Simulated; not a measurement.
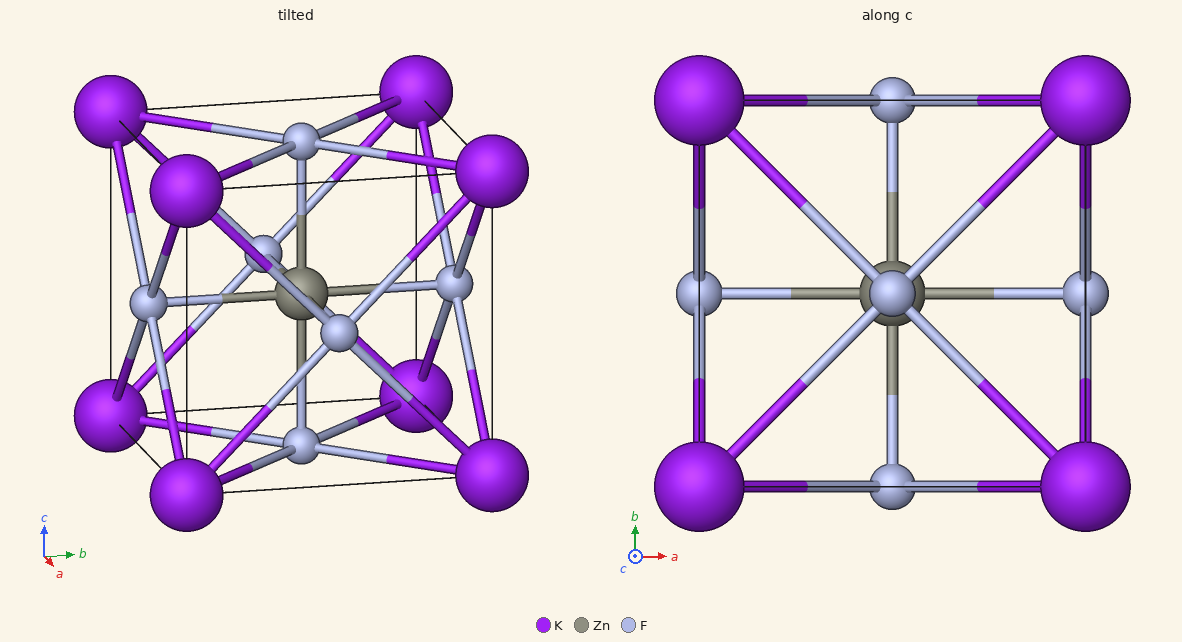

Shown here is a ball-and-stick view of the crystal, taken slightly off an axis and along the c axis. One conventional unit cell is framed, with atoms on its boundary repeated.

KZnF3, cubic perovskite, space group Pm-3m (No. 221), a = 4.128 Å, b = 4.128 Å, c = 4.128 Å, α = 90.00°, β = 90.00°, γ = 90.00°. The initial geometry was a structure as deposited in the Crystallography Open Database. Earlier steps of the study may have refined or changed the cell and positions. It was run through an electronic-structure code as a DFT input.

This one geometry was computed with an electronic-structure code (DFT, plane waves, PAW) at three levels of theory: LDA, PBE and r2SCAN.

Which level gives the highest pressure at this volume, and what does that say about its equilibrium volume?

Highest: PBE (0.0 GPa), which points to the largest equilibrium volume. Lowest, with the smallest volume: LDA (-8.3 GPa). Levels within 0.5 GPa of each other can't be told apart.

How does the band gap change with the level of theory?

LDA: a gap of 3.48 eV, indirect; PBE: a gap of 3.71 eV, indirect; r2SCAN: a gap of 4.48 eV, indirect.

Collect the results in a table.

| level | cutoff (eV) | k-mesh of the run's cell | gap (eV) | pressure (GPa) |
| --- | --- | --- | --- | --- |
| LDA | 420 | 6×6×6 | 3.48 | -8.3 |
| PBE | 420 | 6×6×6 | 3.71 | 0.0 |
| r2SCAN | 500 | 6×6×6 | 4.48 | -4.4 |

Gaps are taken on the k-mesh, the band path or extra points of each run.

Wall-clock times with 5 atoms in the input: PBE single point, 31 s; LDA single point, 32 s; r2SCAN single point, 40 s. They ran on one thread of Arm Neoverse V2. Launch command: `dft run input.yaml --threads 1 --pin off --max-ram 2560MiB --backend cpu --events-out ev --progress --plain --runs-dir out`. Each time covers all that its run computed. The hosts were shared with other jobs. The program was a development build.
